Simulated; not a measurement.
System: InP, space group F-43m (No. 216).

Structure:
```yaml
crystal:
  lattice:
    - [0.00000, 2.98003, 2.98003]
    - [2.98003, 0.00000, 2.98003]
    - [2.98003, 2.98003, 0.00000]
  atoms:
    - { symbol: In, position: [0.00000, 0.00000, 0.00000] }
    - { symbol: P, position: [0.75000, 0.75000, 0.75000] }
```

Calculation: all atoms of one element of a crystal moved along a line, all else fixed, by plane-wave density functional theory with PAW datasets, free energies less that of the undisturbed cell, pressure positive in compression; scalar-relativistic. Level: PBE, no spin polarisation.

wave cutoff 420 eV; k mesh 10×10×10; occupations Gaussian; smearing width 0.05 eV; k shift (0, 0, 0) (mesh steps); start relaxed; moved element P; direction (0.7071, 0.7071, 0) (Cartesian unit vector).

The points at displacement −0.15, −0.05, 0.1 and 0.2 follow from computed ones by symmetry.

What does the calculation give for the energy change, force along the direction (sum over moved atoms), pressure and gap on the k mesh against displacement? The displacement takes the values −0.200, −0.150, −0.100, −0.050, 0.000, 0.025, 0.050, 0.075, 0.100, 0.125, 0.150, 0.175, 0.200 Å.

The energy rises on both sides of the starting structure, which is therefore the lowest of these points. The energy change is 0.1466 eV/cell at displacement −0.200 Å and 0.1466 eV/cell at 0.200 Å; the lowest computed point is at displacement 0.000 Å (0.0000 eV/cell), in a single well. The force along the direction (sum over moved atoms) falls from 1.48 eV/Å at displacement −0.200 Å to −1.48 eV/Å at 0.200 Å, and changes sign near 0.000 Å. The pressure goes from 0.861 GPa at displacement −0.200 Å to 0.861 GPa at 0.200 Å, not monotonically, with a low of −0.020 GPa at 0.000 Å.

```tsv
displacement (Å)	energy change (eV/cell)	force along the direction (sum over moved atoms) (eV/Å)	pressure (GPa)	gap on the k mesh (eV)
-0.200	0.1466	1.48	0.861	0.179
-0.150	0.0820	1.10	0.472	0.221
-0.100	0.0363	0.73	0.198	0.281
-0.050	0.0091	0.36	0.034	0.355
0.000	0.0000	0.00	-0.020	0.441
0.025	0.0023	-0.18	-0.006	0.396
0.050	0.0091	-0.36	0.034	0.355
0.075	0.0204	-0.54	0.102	0.316
0.100	0.0363	-0.73	0.198	0.281
0.125	0.0568	-0.91	0.321	0.249
0.150	0.0820	-1.10	0.472	0.221
0.175	0.1119	-1.29	0.652	0.198
0.200	0.1466	-1.48	0.861	0.179
```

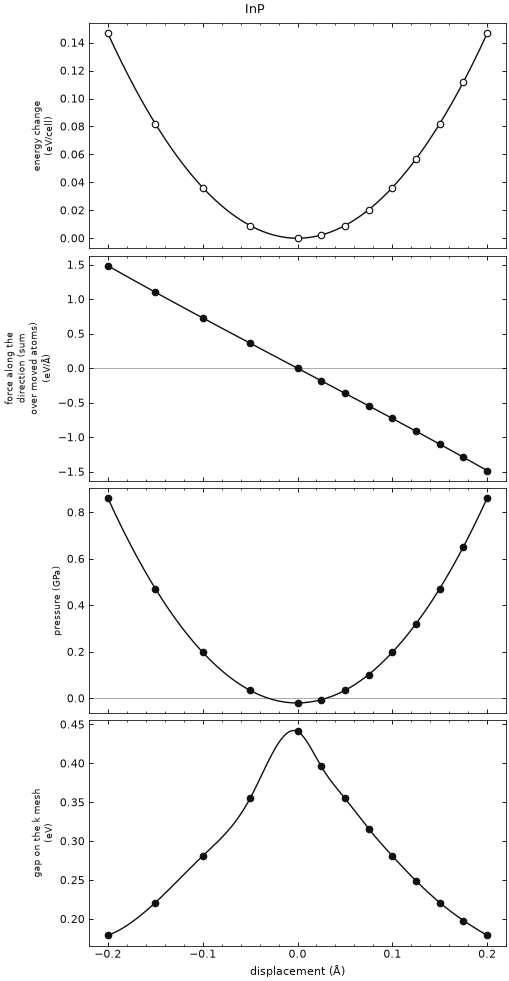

Timing: 9 of the runs behind this (PBE single point; inputs of 2 atoms) took 2.6 to 11 s of wall time each (median 8.2 s), on 1 to 2 threads of Arm Neoverse V1 or Intel Xeon 6975P-C (Granite Rapids). Launch command of the longest: `dft run input.yaml --threads 1 --pin off --max-ram 2560MiB --backend cpu --events-out ev --progress --plain --runs-dir out`. The hosts were shared with other jobs. The program was a development build.
